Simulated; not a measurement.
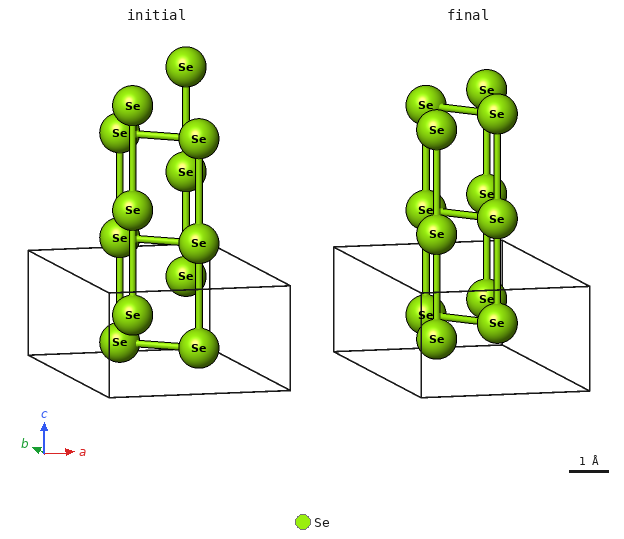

The structure of a crystal of Se (set up in P2_12_12) before (left) and after (right) a relaxation, at one scale.

Style: ball-and-stick. Shown: the cell of the calculation, repeated 1 × 1 × 3 with one cell outlined, slightly off an axis.

The calculation used an electronic-structure code, DFT PBE, scalar-relativistic, plane waves, PAW.

Input file:
```yaml
crystal:
  lattice:
    - [4.8681583976, 0.0, 0.0]
    - [0.0, 7.90932954, 0.0]
    - [0.0, 0.0, 2.7402019956]
  atoms:
    - { symbol: Se, position: [0.6740806, 0.40104581, 0.2638364] }
    - { symbol: Se, position: [0.8259194, 0.90104581, 0.7361636] }
    - { symbol: Se, position: [0.3259194, 0.59895419, 0.2638364] }
    - { symbol: Se, position: [0.1740806, 0.09895419, 0.7361636] }
basis:
  ecutwfc: 420
kpoints:
  mp_grid: { grid: [10, 6, 16] }
hamiltonian:
  xc: pbe
scf:
  occupations: { method: gaussian, width: 0.1 }
output:
  forces: true
  stress: true
  eigenvalues: true
  write_density: true
  write_potential: true
  elf: true
  volumetric_format: npy
relax:
  adjacent_minimum: "off"
  f_tol: 0.005
  max_steps: 80
  cell: { stress_tol: 0.05 }
```

Run as
```bash
dft run input.yaml --threads 2 --pin off --max-ram 5120MiB --backend cpu --events-out ev --progress --plain --runs-dir out
```

Summarise the run.

The largest moves relative to the cell, 0.67 Å, are those of Se1, Se2, Se3 and Se4. Se2 goes roughly along −c. The drawn cell changes as follows: a 4.868 → 4.529 Å (−7.0 %), b 7.909 → 8.566 Å (+8.3 %), c 2.740 → 2.739 Å (−0.1 %); the volume changes by +0.7 %. Among the contacts that change: Se1–Se4 3.648 → 3.243 Å, Se1–Se3 2.307 → 2.396 Å. The space group (tolerance 0.01 Å) goes from P2_12_12 (No. 18) to Pbam (No. 55). The energy falls by 34.0 meV per atom in 11 accepted moves (13 points after the start). The largest force component goes from 0.47 to 0.00045 eV/Å. The pressure goes from 1.65 to 0.00 GPa. The line search rejected the trial step at point 6 of the run, counted from 0. The SCF was repeated once at an unchanged geometry on a basis and grid sized afresh for the cell, which shifted the energy by less than 0.05 meV per atom at most. The run took 14 min on 2 threads of Arm Neoverse V1 (shared host), peak memory 0.86 GiB.
